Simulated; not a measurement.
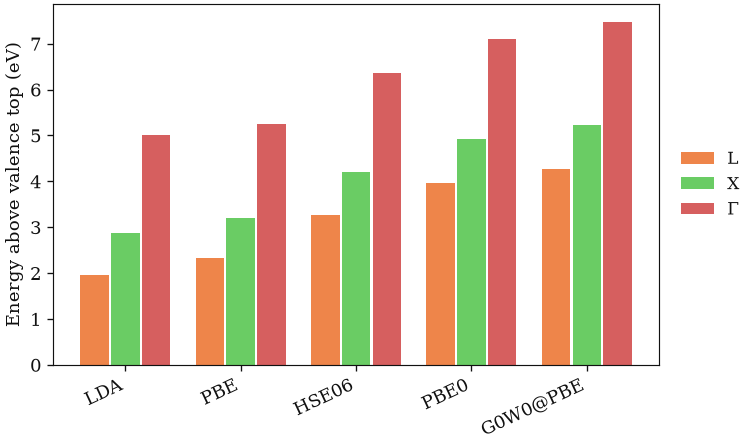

Lowest conduction level at each named k point, counted from the valence-band top at L, by several methods on one cell of rocksalt CsH, space group Fm-3m (No. 225), 2 atoms in the primitive cell, relaxed with r2SCAN; cubic a = 6.378 Å. All runs are without spin-orbit coupling and carry no moments.

| method | program | L (eV) | X (eV) | Γ (eV) |
| --- | --- | --- | --- | --- |
| LDA | unnamed code | 1.96 | 2.88 | 5.01 |
| PBE | unnamed code | 2.33 | 3.21 | 5.24 |
| HSE06 | unnamed code | 3.26 | 4.21 | 6.36 |
| PBE0 | unnamed code | 3.97 | 4.93 | 7.10 |
| G0W0@PBE | unnamed code | 4.26 | 5.23 | 7.48 |

One method is left out: G0W0@HSE06. Predict its row. It was run as: HSE06, built-in PAW set, 6×6×6 k mesh, 420 eV cutoff, fixed occupations, G0W0 with empty bands 480, screening cutoff 220 eV and frequency treatment contour deformation.

It starts from HSE06, whose row gives 3.26 eV at L. G0W0@HSE06 gives 4.86 eV at L, 5.85 eV at X and 8.16 eV at Γ, which is +1.60 eV from HSE06 at L.

Does G0W0@HSE06 shift these levels rigidly from HSE06?

The shifts are +1.60 eV at L, +1.64 eV at X and +1.80 eV at Γ: a spread of 0.20 eV on a mean of 1.68 eV, so one shift describes them only roughly.

How do the methods rank at L?

From low to high: LDA 1.96, PBE 2.33, HSE06 3.26, PBE0 3.97, G0W0@PBE 4.26, G0W0@HSE06 4.86 eV.

Settings. LDA: built-in PAW set, 8×8×8 k mesh, 420 eV cutoff, fixed occupations. PBE: built-in PAW set, 8×8×8 k mesh, 420 eV cutoff, Fermi-Dirac smearing of 0.02 eV. HSE06: built-in PAW set, 6×6×6 k mesh, 420 eV cutoff, fixed occupations. PBE0: built-in PAW set, 6×6×6 k mesh, 420 eV cutoff, fixed occupations. G0W0@PBE: PBE, built-in PAW set, 6×6×6 k mesh, 420 eV cutoff, fixed occupations, G0W0 with empty bands 480, screening cutoff 220 eV and frequency treatment contour deformation.

These are six of the 11 methods that were run on this cell. Spin-orbit coupling is left out, which matters for Cs. LDA, HSE06, PBE0 and G0W0@HSE06: the PAW data sets were made with another functional. LDA, GGA and most meta-GGA functionals understate gaps. The GW values are at finite bands, cutoffs and mesh, short of the basis limit.

Run times: 6 timed runs behind this (inputs of 2 atoms) took 0.74 to 86 s of wall time each (median 19 s), on 2 threads of AMD EPYC 7R13 (Zen 3), plus one NVIDIA H100 GPU for 4 of the runs. Of these: LDA single point, 0.74 s on 2 threads; PBE band structure, 0.99 s on 2 threads; HSE06 single point, 18 s on one NVIDIA H100 GPU, with 2 threads; PBE0 single point, 20 s on one NVIDIA H100 GPU, with 2 threads. The times give a sense of scale, and aren't a controlled comparison. The hosts were shared, so the times are rough. The program was a development build.
